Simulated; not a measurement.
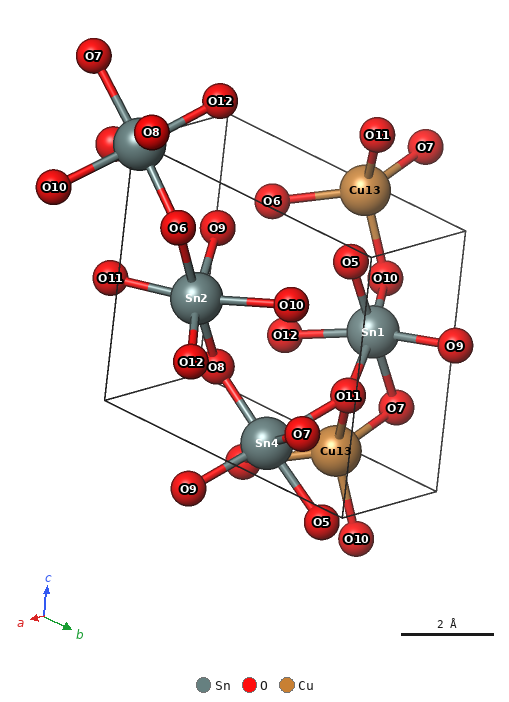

*The structure as given in the input (ball-and-stick view of the cell of the calculation, seen slightly off an axis; bonded neighbours outside the cell are drawn too; atoms are numbered from 1 in the order of the input).*

Near neighbours in the crystal (not all of them lie inside the picture): Sn has 6 O at 2.04 to 2.18 Å; O has 3 Sn at 2.04 to 2.10 Å; O has 1 Cu at 2.04 Å and 3 Sn at 2.07 to 2.18 Å; Cu has 4 O at 2.04 Å.

# Nudged elastic band of CuSn$_{4}$O$_{8}$ (part 1 of 3)

The run: nudged elastic band of CuSn$_{4}$O$_{8}$ (defect cell, 13 atoms in the cell). Method and program: DFT PBE, scalar-relativistic, plane waves, PAW, no spin polarisation.

The structure derives from a Materials Project entry. It belongs to a series of runs on one base structure; here: climbing-image band for the jump of Cu by 1.62 A. Figures and captions count atoms from 1; the log counts them from 0 in places.

**Input file**
```yaml
crystal:
  lattice:
    - [0.0, 4.8271903414, -3.2381522502]
    - [0.0, -4.8271903414, -3.2381522502]
    - [-4.8271903414, 0.0, 3.2381522502]
  atoms:
    - { symbol: Sn, position: [0.2560704156, 0.7692610585, 0.534721877] }
    - { symbol: Sn, position: [0.7318150767, 0.2241098787, 0.4653034403] }
    - { symbol: Sn, position: [-0.0191814669, 0.0181516226, -0.0104206665] }
    - { symbol: Sn, position: [0.5258658783, 0.4939642784, 0.0104206665] }
    - { symbol: O, position: [0.5482369434, 0.7559221036, 0.827681174] }
    - { symbol: O, position: [0.0624544016, 0.2388737988, 0.7770293602] }
    - { symbol: O, position: [0.9591756629, 0.7881696332, 0.2229349068] }
    - { symbol: O, position: [0.4254903176, 0.2232896396, 0.1723297006] }
    - { symbol: O, position: [0.5266866544, 0.2018300219, 0.7048909204] }
    - { symbol: O, position: [-0.0381776372, 0.6875013732, 0.6737186965] }
    - { symbol: O, position: [0.5110217374, 0.7908282622, 0.3262858139] }
    - { symbol: O, position: [-0.0058778784, 0.3245487553, 0.2950049936] }
    - { symbol: Cu, position: [0.1234846797, 0.6261769217, -2.52286e-05] }
basis:
  ecutwfc: 420
  xc_grid: 2
kpoints:
  mp_grid: { grid: [3, 3, 3], shift: [0.0, 0.0, 0.0] }
hamiltonian:
  xc: pbe
scf:
  occupations: { method: gaussian, width: 0.02 }
output:
  forces: true
neb:
  images: 3
  f_tol: 0.05
  max_iterations: 70
  order_check: false
  final_atoms:
    - { symbol: Sn, position: [0.2439295844, 0.7307389415, 0.465278123] }
    - { symbol: Sn, position: [0.7681849233, 0.2758901213, 0.5346965597] }
    - { symbol: Sn, position: [-0.0258658783, 0.0060357216, -0.0104206665] }
    - { symbol: Sn, position: [0.5191814669, 0.4818483774, 0.0104206665] }
    - { symbol: O, position: [0.5408243371, 0.7118303668, 0.7770650932] }
    - { symbol: O, position: [0.0745096824, 0.2767103604, 0.8276702994] }
    - { symbol: O, position: [0.9517630566, 0.7440778964, 0.172318826] }
    - { symbol: O, position: [0.4375455984, 0.2611262012, 0.2229706398] }
    - { symbol: O, position: [0.5058778784, 0.1754512447, 0.7049950064] }
    - { symbol: O, position: [-0.0110217374, 0.7091717378, 0.6737141861] }
    - { symbol: O, position: [0.5381776372, 0.8124986268, 0.3262813035] }
    - { symbol: O, position: [-0.0266866544, 0.2981699781, 0.2951090796] }
    - { symbol: Cu, position: [0.3765153203, 0.8738230783, 2.52286e-05] }
```

Machine: 4 threads of AMD EPYC (Zen 5), 16 GiB of memory available, shared host.

Command:
```bash
dft run input.yaml --threads 4 --pin off --max-ram 8192MiB --backend cpu --events-out ev --progress --plain --runs-dir out
```

**Log**
```
Warning: neb: disabling space-group detection — the band's intermediate images generally break the endpoint symmetry, so no spatial operation reduces the k-mesh or symmetrises the density, except that a semilocal band can use its path's symmetry ahead of convergence; time reversal is kept, so that k and −k are solved as one point where they differ and the mesh holds both, and exact exchange and, on two spinor components, a DFT+U term hold to it where the run has them: on two components no moment then forms, and a state that bears one, which a typed moment (crystal.atoms[].spin; refused beside efield: under a hybrid functional) reaches, can lie lower, under hf by electronvolts; crystal.symmetry.detect: false (a key that needs symmetry detection or time reversal refuses this as the deck is read) with time_reversal: false beside it drops time reversal too
Engine: dft, x86_64-unknown-linux-gnu
Pseudopotentials: kind: paw
Pseudopotential: Sn, paw, valence charge 14, recommended cutoff 420 eV (normal), Sn.paw
Pseudopotential: O, paw, valence charge 6, recommended cutoff 420 eV (normal), O.paw
Pseudopotential: Cu, paw, valence charge 19, recommended cutoff 420 eV (normal), Cu.paw
Functional definition: PBE
  parameter kappa = 0.804
  parameter beta = 0.06672455060314922
  exchange = pbe_x(kappa = kappa, mu = beta*pi^2/3)
  correlation = pbe_c(beta = beta)
parallel-image band execution: 3 concurrent image workers
NEB image 0
Crystal: 13 atoms, lattice volume = 150.909 Å³
Basis set: ecut = 420 eV, 2975 PW (Γ), exchange–correlation on 80×80×80 points (8 copies of the dense FFT grid, shifted against one another)
Bands: 75, of which v1, the nominal top of the filled ones, is band 62 counted from 1 (61 counted from 0)
Symmetry: 1 space group operations
k-points: 14 of 27 (time reversal used)
Non-local potential: Sn, projectors of the file, l = 0: 2, l = 1: 2, l = 2: 2, l = 3: 2
Non-local potential: O, projectors of the file, l = 0: 2, l = 1: 2, l = 2: 1
Non-local potential: Cu, projectors of the file, l = 0: 3, l = 1: 2, l = 2: 3, l = 3: 1
PAW form: soft (Blöchl's): semilocal exchange-correlation on the pseudo side does not see the compensation charge
PAW one-centre angular grid: Sn, 590 points (default); XC on 64 Gauss nodes
PAW one-centre angular grid: O, 110 points (default); XC on 64 Gauss nodes
PAW one-centre angular grid: Cu, 590 points (default); XC on 64 Gauss nodes
Initial density: superposition of atomic densities (neutral atoms: chi_scale 0, normalization atom), corrected by the library's trained network
Initial wavefunctions: pseudopotential atomic-orbital guess
Functional: x = pbe(κ = 0.804, μ = 0.2195149727645171), c = pbe(β = 0.06672455060314922)
SCF iter   1: F=—  HF=-35257.782918 eV  |F-HF|=—  |Δ(HF+E_count)|=         —  Δρ=4.49e-3  dr2=2.58e-2  ethr=1.77e-3  ⟨swp⟩=6.1  Hψ=4201  notcnv=0  defer=7
preconditioner: auto → LDOS  [insulator: Δε(μ)=0.787 eV  Ē_g=18.291 eV  σ=0.020 eV  W_gap=0.87  n_scr=46 (ndim 8)  ℏωp=32.4 eV  f_vac=0.026  D(μ)=4.31/eV (n_scr^D=18)  ε∞_Penn≈4.1  β→1.0]
SCF iter   2: F=—  HF=-35257.786633 eV  |F-HF|=—  |Δ(HF+E_count)|=   3.71e-3  Δρ=5.56e-3  dr2=2.76e-2  ethr=2.10e-5  ⟨swp⟩=2.3  Hψ=2171  notcnv=0  defer=103
SCF iter   3: F=—  HF=-35257.783724 eV  |F-HF|=—  |Δ(HF+E_count)|=   2.91e-3  Δρ=3.82e-3  dr2=1.23e-2  ethr=2.10e-5  ⟨swp⟩=2.4  Hψ=1900  notcnv=0  defer=103
SCF iter   4: F=—  HF=-35257.780701 eV  |F-HF|=—  |Δ(HF+E_count)|=   3.02e-3  Δρ=1.31e-3  dr2=1.51e-3  ethr=1.00e-5  ⟨swp⟩=2.0  Hψ=2151  notcnv=0  defer=103
SCF iter   5: F=—  HF=-35257.780326 eV  |F-HF|=—  |Δ(HF+E_count)|=   3.75e-4  Δρ=2.68e-4  dr2=6.57e-5  ethr=1.23e-6  ⟨swp⟩=2.0  Hψ=1790  notcnv=0  defer=103
SCF iter   6: F=—  HF=-35257.780304 eV  |F-HF|=—  |Δ(HF+E_count)|=   2.25e-5  Δρ=4.03e-5  dr2=1.61e-6  ethr=5.34e-8  ⟨swp⟩=2.0  Hψ=1790  notcnv=0  defer=103
SCF iter   7: F=-35257.780303 eV  HF=-35257.780303 eV  |F-HF|=2.93e-8  |Δ(HF+E_count)|=   3.44e-7  Δρ=7.96e-6  dr2=6.05e-8  ethr=8.13e-11  ⟨swp⟩=4.0  Hψ=4510  notcnv=0
SCF 1 converged in 7 iterations: F = -35257.780303 eV  dr2 = 6.05e-8
  greatest PAW one-centre occupation: 1.000 electrons in one spin orbital (limit 2), on the Cu atom at site 12 (counted from 0), in its partial waves of l = 0
NSCF: frozen V_eff on 14 k-points
NEB image 4
SCF iter   1: F=—  HF=-35257.782351 eV  |F-HF|=—  |Δ(HF+E_count)|=         —  Δρ=4.52e-3  dr2=2.62e-2  ethr=1.77e-3  ⟨swp⟩=6.1  Hψ=4143  notcnv=0  defer=6
SCF iter   2: F=—  HF=-35257.786958 eV  |F-HF|=—  |Δ(HF+E_count)|=   4.61e-3  Δρ=5.70e-3  dr2=2.90e-2  ethr=2.13e-5  ⟨swp⟩=2.3  Hψ=2172  notcnv=0  defer=103
SCF iter   3: F=—  HF=-35257.783735 eV  |F-HF|=—  |Δ(HF+E_count)|=   3.22e-3  Δρ=3.82e-3  dr2=1.23e-2  ethr=2.13e-5  ⟨swp⟩=2.4  Hψ=1900  notcnv=0  defer=103
SCF iter   4: F=—  HF=-35257.780691 eV  |F-HF|=—  |Δ(HF+E_count)|=   3.04e-3  Δρ=1.27e-3  dr2=1.42e-3  ethr=9.99e-6  ⟨swp⟩=2.0  Hψ=2151  notcnv=0  defer=103
SCF iter   5: F=—  HF=-35257.780334 eV  |F-HF|=—  |Δ(HF+E_count)|=   3.57e-4  Δρ=2.53e-4  dr2=5.93e-5  ethr=1.15e-6  ⟨swp⟩=2.0  Hψ=1790  notcnv=0  defer=103
SCF iter   6: F=—  HF=-35257.780304 eV  |F-HF|=—  |Δ(HF+E_count)|=   3.01e-5  Δρ=3.91e-5  dr2=1.53e-6  ethr=4.82e-8  ⟨swp⟩=2.0  Hψ=1790  notcnv=0  defer=103
SCF iter   7: F=-35257.780303 eV  HF=-35257.780303 eV  |F-HF|=2.97e-8  |Δ(HF+E_count)|=   3.15e-7  Δρ=7.90e-6  dr2=5.96e-8  ethr=8.13e-11  ⟨swp⟩=4.0  Hψ=4550  notcnv=0
SCF 2 converged in 7 iterations: F = -35257.780303 eV  dr2 = 5.96e-8
NSCF: frozen V_eff on 14 k-points
NEB end point (image 0): max|allowed force component| = 9.813e-3 eV/Å (the criterion of neb.relax_end_points is 1.000e-2)
NEB end point (image 4): max|allowed force component| = 9.813e-3 eV/Å (the criterion of neb.relax_end_points is 1.000e-2)
NEB image 1
SCF iter   1: F=—  HF=-35257.648852 eV  |F-HF|=—  |Δ(HF+E_count)|=         —  Δρ=5.88e-3  dr2=4.18e-2  ethr=1.77e-3  ⟨swp⟩=6.0  Hψ=4159  notcnv=0  defer=11
preconditioner: auto → LDOS  [insulator: Δε(μ)=0.607 eV  Ē_g=18.368 eV  σ=0.020 eV  W_gap=0.75  n_scr=46 (ndim 8)  ℏωp=32.4 eV  f_vac=0.028  D(μ)=3.33/eV (n_scr^D=18)  ε∞_Penn≈4.1  β→1.0]
SCF iter   2: F=—  HF=-35257.689617 eV  |F-HF|=—  |Δ(HF+E_count)|=   4.08e-2  Δρ=1.54e-2  dr2=2.33e-1  ethr=3.40e-5  ⟨swp⟩=3.0  Hψ=2241  notcnv=0  defer=106
SCF iter   3: F=—  HF=-35257.648581 eV  |F-HF|=—  |Δ(HF+E_count)|=   4.10e-2  Δρ=4.32e-3  dr2=1.66e-2  ethr=3.40e-5  ⟨swp⟩=2.9  Hψ=2053  notcnv=0  defer=106
SCF iter   4: F=—  HF=-35257.644447 eV  |F-HF|=—  |Δ(HF+E_count)|=   4.13e-3  Δρ=6.59e-4  dr2=5.01e-4  ethr=1.35e-5  ⟨swp⟩=2.0  Hψ=2039  notcnv=0  defer=106
SCF iter   5: F=—  HF=-35257.644357 eV  |F-HF|=—  |Δ(HF+E_count)|=   8.96e-5  Δρ=1.31e-4  dr2=1.91e-5  ethr=4.07e-7  ⟨swp⟩=2.8  Hψ=1608  notcnv=0  defer=106
SCF iter   6: F=—  HF=-35257.644348 eV  |F-HF|=—  |Δ(HF+E_count)|=   8.80e-6  Δρ=3.48e-5  dr2=1.51e-6  ethr=1.56e-8  ⟨swp⟩=2.0  Hψ=1329  notcnv=0  defer=106
SCF iter   7: F=—  HF=-35257.644348 eV  |F-HF|=—  |Δ(HF+E_count)|=   2.68e-7  Δρ=1.94e-5  dr2=4.24e-7  ethr=1.23e-9  ⟨swp⟩=2.0  Hψ=1750  notcnv=0  defer=106
SCF iter   8: F=-35257.644348 eV  HF=-35257.644348 eV  |F-HF|=2.16e-8  |Δ(HF+E_count)|=   6.39e-8  Δρ=5.10e-6  dr2=2.75e-8  ethr=8.13e-11  ⟨swp⟩=3.4  Hψ=4059  notcnv=0
SCF 3 converged in 8 iterations: F = -35257.644348 eV  dr2 = 2.75e-8
NEB image 2
SCF iter   1: F=—  HF=-35257.515245 eV  |F-HF|=—  |Δ(HF+E_count)|=         —  Δρ=8.78e-3  dr2=9.25e-2  ethr=1.77e-3  ⟨swp⟩=6.0  Hψ=4161  notcnv=0  defer=8
preconditioner: auto → LDOS  [insulator: Δε(μ)=0.511 eV  Ē_g=18.400 eV  σ=0.020 eV  W_gap=0.75  n_scr=46 (ndim 8)  ℏωp=32.4 eV  f_vac=0.031  D(μ)=3.33/eV (n_scr^D=18)  ε∞_Penn≈4.1  β→1.0]
SCF iter   2: F=—  HF=-35257.608255 eV  |F-HF|=—  |Δ(HF+E_count)|=   9.30e-2  Δρ=2.43e-2  dr2=5.84e-1  ethr=7.52e-5  ⟨swp⟩=3.0  Hψ=2276  notcnv=0  defer=106
SCF iter   3: F=—  HF=-35257.508084 eV  |F-HF|=—  |Δ(HF+E_count)|=   1.00e-1  Δρ=5.86e-3  dr2=3.14e-2  ethr=7.52e-5  ⟨swp⟩=2.7  Hψ=2213  notcnv=0  defer=106
SCF iter   4: F=—  HF=-35257.500842 eV  |F-HF|=—  |Δ(HF+E_count)|=   7.24e-3  Δρ=1.12e-3  dr2=1.49e-3  ethr=2.55e-5  ⟨swp⟩=2.0  Hψ=2148  notcnv=0  defer=106
SCF iter   5: F=—  HF=-35257.500573 eV  |F-HF|=—  |Δ(HF+E_count)|=   2.70e-4  Δρ=2.49e-4  dr2=6.71e-5  ethr=1.21e-6  ⟨swp⟩=2.0  Hψ=1085  notcnv=0  defer=106
SCF iter   6: F=—  HF=-35257.500556 eV  |F-HF|=—  |Δ(HF+E_count)|=   1.70e-5  Δρ=5.95e-5  dr2=4.68e-6  ethr=5.45e-8  ⟨swp⟩=2.2  Hψ=1544  notcnv=0  defer=106
SCF iter   7: F=—  HF=-35257.500555 eV  |F-HF|=—  |Δ(HF+E_count)|=   6.71e-7  Δρ=2.78e-5  dr2=9.26e-7  ethr=3.80e-9  ⟨swp⟩=2.0  Hψ=1676  notcnv=0  defer=106
SCF iter   8: F=-35257.500555 eV  HF=-35257.500555 eV  |F-HF|=4.10e-8  |Δ(HF+E_count)|=   1.46e-7  Δρ=6.14e-6  dr2=4.37e-8  ethr=8.13e-11  ⟨swp⟩=4.0  Hψ=4047  notcnv=0
SCF 4 converged in 8 iterations: F = -35257.500555 eV  dr2 = 4.37e-8
NEB image 3
SCF iter   1: F=—  HF=-35257.648985 eV  |F-HF|=—  |Δ(HF+E_count)|=         —  Δρ=5.89e-3  dr2=4.18e-2  ethr=1.77e-3  ⟨swp⟩=6.0  Hψ=4124  notcnv=0  defer=12
SCF iter   2: F=—  HF=-35257.689544 eV  |F-HF|=—  |Δ(HF+E_count)|=   4.06e-2  Δρ=1.53e-2  dr2=2.33e-1  ethr=3.40e-5  ⟨swp⟩=3.0  Hψ=2238  notcnv=0  defer=106
SCF iter   3: F=—  HF=-35257.648583 eV  |F-HF|=—  |Δ(HF+E_count)|=   4.10e-2  Δρ=4.32e-3  dr2=1.66e-2  ethr=3.40e-5  ⟨swp⟩=2.9  Hψ=2046  notcnv=0  defer=106
SCF iter   4: F=—  HF=-35257.644451 eV  |F-HF|=—  |Δ(HF+E_count)|=   4.13e-3  Δρ=6.60e-4  dr2=5.02e-4  ethr=1.35e-5  ⟨swp⟩=2.0  Hψ=2056  notcnv=0  defer=106
SCF iter   5: F=—  HF=-35257.644353 eV  |F-HF|=—  |Δ(HF+E_count)|=   9.78e-5  Δρ=1.32e-4  dr2=1.96e-5  ethr=4.08e-7  ⟨swp⟩=2.8  Hψ=1602  notcnv=0  defer=106
SCF iter   6: F=—  HF=-35257.644348 eV  |F-HF|=—  |Δ(HF+E_count)|=   5.09e-6  Δρ=3.48e-5  dr2=1.53e-6  ethr=1.59e-8  ⟨swp⟩=2.1  Hψ=1384  notcnv=0  defer=106
SCF iter   7: F=—  HF=-35257.644348 eV  |F-HF|=—  |Δ(HF+E_count)|=   2.74e-7  Δρ=1.98e-5  dr2=4.39e-7  ethr=1.24e-9  ⟨swp⟩=2.0  Hψ=1750  notcnv=0  defer=106
SCF iter   8: F=-35257.644348 eV  HF=-35257.644348 eV  |F-HF|=2.26e-8  |Δ(HF+E_count)|=   6.66e-8  Δρ=5.21e-6  dr2=2.86e-8  ethr=8.13e-11  ⟨swp⟩=3.4  Hψ=4052  notcnv=0
SCF 5 converged in 8 iterations: F = -35257.644348 eV  dr2 = 2.86e-8
NEB iter   1: max|band force component| = 8.530e-1 eV/Å  barrier→ = 0.2797 eV  barrier← = 0.2797 eV  Δτ_max = 0.0385 Å  (38 SCF iters)
NEB image 1
Initial density: handed on by an earlier stage of this run
Initial wavefunctions: those handed on with the density
iter 1 solved again at ethr=8.55e-6 eV; its pass at ethr=3.10e-3 eV (dr2=1.05e-2 eV) is discarded
SCF iter   1: F=—  HF=-35257.677706 eV  |F-HF|=—  |Δ(HF+E_count)|=         —  Δρ=4.11e-3  dr2=1.06e-2  ethr=8.55e-6  ⟨swp⟩=3.9  Hψ=4196  notcnv=0
preconditioner: auto → LDOS  [insulator: Δε(μ)=0.592 eV  Ē_g=18.339 eV  σ=0.020 eV  W_gap=0.75  n_scr=46 (ndim 8)  ℏωp=32.4 eV  f_vac=0.027  D(μ)=3.33/eV (n_scr^D=18)  ε∞_Penn≈4.1  β→1.0]
SCF iter   2: F=—  HF=-35257.677231 eV  |F-HF|=—  |Δ(HF+E_count)|=   4.75e-4  Δρ=2.64e-3  dr2=8.83e-3  ethr=8.55e-6  ⟨swp⟩=3.1  Hψ=2141  notcnv=0
SCF iter   3: F=—  HF=-35257.674731 eV  |F-HF|=—  |Δ(HF+E_count)|=   2.50e-3  Δρ=1.69e-3  dr2=2.58e-3  ethr=7.18e-6  ⟨swp⟩=2.1  Hψ=2101  notcnv=0
SCF iter   4: F=—  HF=-35257.674145 eV  |F-HF|=—  |Δ(HF+E_count)|=   5.87e-4  Δρ=3.11e-4  dr2=1.17e-4  ethr=2.09e-6  ⟨swp⟩=2.0  Hψ=2145  notcnv=0  defer=25
SCF iter   5: F=—  HF=-35257.674122 eV  |F-HF|=—  |Δ(HF+E_count)|=   2.28e-5  Δρ=9.87e-5  dr2=8.86e-6  ethr=9.48e-8  ⟨swp⟩=2.0  Hψ=1731  notcnv=0  defer=25
SCF iter   6: F=—  HF=-35257.674107 eV  |F-HF|=—  |Δ(HF+E_count)|=   1.49e-5  Δρ=2.81e-5  dr2=8.45e-7  ethr=7.20e-9  ⟨swp⟩=2.0  Hψ=1738  notcnv=0  defer=25
SCF iter   7: F=—  HF=-35257.674107 eV  |F-HF|=—  |Δ(HF+E_count)|=   2.95e-8  Δρ=9.65e-6  dr2=1.11e-7  ethr=6.87e-10  ⟨swp⟩=2.5  Hψ=1718  notcnv=0  defer=25
SCF iter   8: F=-35257.674107 eV  HF=-35257.674107 eV  |F-HF|=1.07e-8  |Δ(HF+E_count)|=   9.75e-9  Δρ=3.82e-6  dr2=1.47e-8  ethr=8.13e-11  ⟨swp⟩=4.0  Hψ=3150  notcnv=0
SCF 6 converged in 8 iterations: F = -35257.674107 eV  dr2 = 1.47e-8
NEB image 2
iter 1 solved again at ethr=1.69e-5 eV; its pass at ethr=3.10e-3 eV (dr2=2.08e-2 eV) is discarded
SCF iter   1: F=—  HF=-35257.564801 eV  |F-HF|=—  |Δ(HF+E_count)|=         —  Δρ=5.62e-3  dr2=2.10e-2  ethr=1.69e-5  ⟨swp⟩=3.5  Hψ=4383  notcnv=0
preconditioner: auto → LDOS  [insulator: Δε(μ)=0.468 eV  Ē_g=18.351 eV  σ=0.020 eV  W_gap=0.75  n_scr=46 (ndim 8)  ℏωp=32.4 eV  f_vac=0.028  D(μ)=3.33/eV (n_scr^D=18)  ε∞_Penn≈4.1  β→1.0]
SCF iter   2: F=—  HF=-35257.563493 eV  |F-HF|=—  |Δ(HF+E_count)|=   1.31e-3  Δρ=3.46e-3  dr2=1.61e-2  ethr=1.69e-5  ⟨swp⟩=3.4  Hψ=2218  notcnv=0
SCF iter   3: F=—  HF=-35257.557984 eV  |F-HF|=—  |Δ(HF+E_count)|=   5.51e-3  Δρ=1.65e-3  dr2=2.41e-3  ethr=1.31e-5  ⟨swp⟩=3.1  Hψ=2157  notcnv=0
SCF iter   4: F=—  HF=-35257.557444 eV  |F-HF|=—  |Δ(HF+E_count)|=   5.40e-4  Δρ=5.88e-4  dr2=3.55e-4  ethr=1.96e-6  ⟨swp⟩=2.0  Hψ=2149  notcnv=0  defer=39
SCF iter   5: F=—  HF=-35257.557371 eV  |F-HF|=—  |Δ(HF+E_count)|=   7.32e-5  Δρ=1.80e-4  dr2=2.93e-5  ethr=2.88e-7  ⟨swp⟩=2.2  Hψ=1660  notcnv=0  defer=39
SCF iter   6: F=—  HF=-35257.557382 eV  |F-HF|=—  |Δ(HF+E_count)|=   1.14e-5  Δρ=3.95e-5  dr2=1.51e-6  ethr=2.38e-8  ⟨swp⟩=2.7  Hψ=1747  notcnv=0  defer=39
SCF iter   7: F=-35257.557382 eV  HF=-35257.557382 eV  |F-HF|=2.73e-8  |Δ(HF+E_count)|=   2.48e-8  Δρ=6.72e-6  dr2=5.21e-8  ethr=8.13e-11  ⟨swp⟩=4.1  Hψ=4324  notcnv=0
SCF 7 converged in 7 iterations: F = -35257.557382 eV  dr2 = 5.21e-8
NEB image 3
iter 1 solved again at ethr=8.55e-6 eV; its pass at ethr=3.10e-3 eV (dr2=1.05e-2 eV) is discarded
SCF iter   1: F=—  HF=-35257.677704 eV  |F-HF|=—  |Δ(HF+E_count)|=         —  Δρ=4.11e-3  dr2=1.06e-2  ethr=8.55e-6  ⟨swp⟩=4.0  Hψ=4197  notcnv=0
SCF iter   2: F=—  HF=-35257.677229 eV  |F-HF|=—  |Δ(HF+E_count)|=   4.74e-4  Δρ=2.64e-3  dr2=8.83e-3  ethr=8.55e-6  ⟨swp⟩=3.1  Hψ=2141  notcnv=0
SCF iter   3: F=—  HF=-35257.674730 eV  |F-HF|=—  |Δ(HF+E_count)|=   2.50e-3  Δρ=1.69e-3  dr2=2.58e-3  ethr=7.18e-6  ⟨swp⟩=2.1  Hψ=2101  notcnv=0
SCF iter   4: F=—  HF=-35257.674147 eV  |F-HF|=—  |Δ(HF+E_count)|=   5.83e-4  Δρ=3.11e-4  dr2=1.17e-4  ethr=2.09e-6  ⟨swp⟩=2.0  Hψ=2145  notcnv=0  defer=25
SCF iter   5: F=—  HF=-35257.674117 eV  |F-HF|=—  |Δ(HF+E_count)|=   2.99e-5  Δρ=9.87e-5  dr2=8.86e-6  ethr=9.49e-8  ⟨swp⟩=2.0  Hψ=1731  notcnv=0  defer=25
SCF iter   6: F=—  HF=-35257.674107 eV  |F-HF|=—  |Δ(HF+E_count)|=   1.03e-5  Δρ=2.81e-5  dr2=8.46e-7  ethr=7.20e-9  ⟨swp⟩=2.0  Hψ=1738  notcnv=0  defer=25
SCF iter   7: F=—  HF=-35257.674107 eV  |F-HF|=—  |Δ(HF+E_count)|=   2.95e-8  Δρ=9.65e-6  dr2=1.11e-7  ethr=6.88e-10  ⟨swp⟩=2.6  Hψ=1738  notcnv=0  defer=25
SCF iter   8: F=-35257.674107 eV  HF=-35257.674107 eV  |F-HF|=1.07e-8  |Δ(HF+E_count)|=   9.72e-9  Δρ=3.82e-6  dr2=1.47e-8  ethr=8.13e-11  ⟨swp⟩=4.0  Hψ=3148  notcnv=0
SCF 8 converged in 8 iterations: F = -35257.674107 eV  dr2 = 1.47e-8
NEB iter   2: max|band force component| = 2.916e-1 eV/Å  barrier→ = 0.2229 eV  barrier← = 0.2229 eV  CI = image 2  Δτ_max = 0.0551 Å  (23 SCF iters)
[... from here on the SCF iterations and repeated set-up lines of each step are left out, up to the last step ...]
NEB image 1
SCF 9 converged in 7 iterations: F = -35257.689997 eV  dr2 = 5.60e-8
NEB image 2
SCF 10 converged in 7 iterations: F = -35257.581821 eV  dr2 = 2.62e-8
NEB image 3
SCF 11 converged in 7 iterations: F = -35257.689997 eV  dr2 = 5.61e-8
NEB iter   3: max|band force component| = 7.909e-2 eV/Å  barrier→ = 0.1985 eV  barrier← = 0.1985 eV  CI = image 2  Δτ_max = 0.0278 Å  (21 SCF iters)
```
